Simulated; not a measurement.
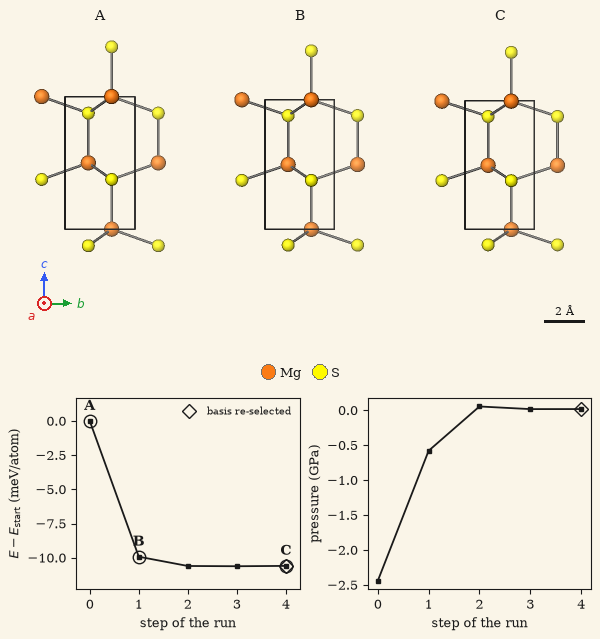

Frames of a relaxation of a crystal of MgS (a generated structure, set up in P6_3mc), marked on the history of the run. Style: ball-and-stick. Shown: the cell of the calculation, along the a axis.

Case: Al → Mg, P → S on all its sites, cell and atoms relaxed.

All numbers below come from an electronic-structure code, DFT PBE, scalar-relativistic, plane waves, PAW.

Input
```yaml
crystal:
  lattice:
    - [4.0877244276, 0.0, 0.0]
    - [-2.0438622138, 3.5400731979, 0.0]
    - [0.0, 0.0, 6.7092743691]
  atoms:
    - { symbol: Mg, position: [0.3333333333, 0.6666666667, 4.68389e-05] }
    - { symbol: Mg, position: [0.6666666667, 0.3333333333, 0.5000468389] }
    - { symbol: S, position: [0.3333333333, 0.6666666667, 0.3749531611] }
    - { symbol: S, position: [0.6666666667, 0.3333333333, 0.8749531611] }
basis:
  ecutwfc: 420
kpoints:
  mp_grid: { grid: [6, 6, 4] }
hamiltonian:
  xc: pbe
scf:
  occupations: { method: gaussian, width: 0.02 }
output:
  forces: true
  stress: true
  eigenvalues: true
relax:
  adjacent_minimum: "off"
  f_tol: 0.01
  max_steps: 60
  cell: { stress_tol: 0.1 }
```

Launched with:
```bash
dft run input.yaml --threads 1 --pin off --max-ram 2560MiB --backend cpu --events-out ev --progress --plain --runs-dir out
```

What happens along the run?

The largest moves relative to the cell, 0.019 Å, are those of Mg1, Mg2, S3 and S4. S3 goes along +c. Largest moves by element: S 0.019 Å, Mg 0.019 Å. The volume changes by −4.8 %, with a = b 4.088 → 4.053 Å (−0.9 %), c 6.709 → 6.494 Å (−3.2 %). Some distances before and after: Mg1–S3 2.515 → 2.473 Å, Mg1–S4 2.505 → 2.465 Å. The space group stays P6_3mc (No. 186). After 3 accepted moves (4 points after the start) the energy has fallen by 10.6 meV per atom. Largest force component: 0.033 eV/Å at the start, 0.0023 eV/Å at the end. Pressure: −2.44 GPa at the start and 0.02 GPa at the end. The SCF was repeated once at an unchanged geometry on a basis and grid sized afresh for the cell, which shifted the energy by less than 0.05 meV per atom at most. Energy changes below include the shifts from bases selected anew. From step 0 to 1: volume −3.8 %, energy −9.9 meV per atom. From step 1 to 4: volume −1.1 %, energy −0.7 meV per atom.

```json
{"step": "0", "E − E(0), meV/atom": "0.00", "largest force component, eV/Å": "0.0334", "pressure, GPa": "-2.44", "volume, Å³/atom": "24.272", "note": ""}
{"step": "1", "E − E(0), meV/atom": "-9.92", "largest force component, eV/Å": "0.0234", "pressure, GPa": "-0.58", "volume, Å³/atom": "23.361", "note": ""}
{"step": "2", "E − E(0), meV/atom": "-10.60", "largest force component, eV/Å": "0.0134", "pressure, GPa": "0.06", "volume, Å³/atom": "23.083", "note": ""}
{"step": "3", "E − E(0), meV/atom": "-10.62", "largest force component, eV/Å": "0.0023", "pressure, GPa": "0.02", "volume, Å³/atom": "23.097", "note": ""}
{"step": "4", "E − E(0), meV/atom": "-10.59", "largest force component, eV/Å": "0.0023", "pressure, GPa": "0.02", "volume, Å³/atom": "23.097", "note": "same geometry, new basis"}
```

Timing: the PBE cell relaxation behind this (4 atoms in its input) took 8.4 s on one thread of Intel Xeon 6975P-C (Granite Rapids), with a peak memory of 0.44 GiB. The host was shared, and the program was a development build.
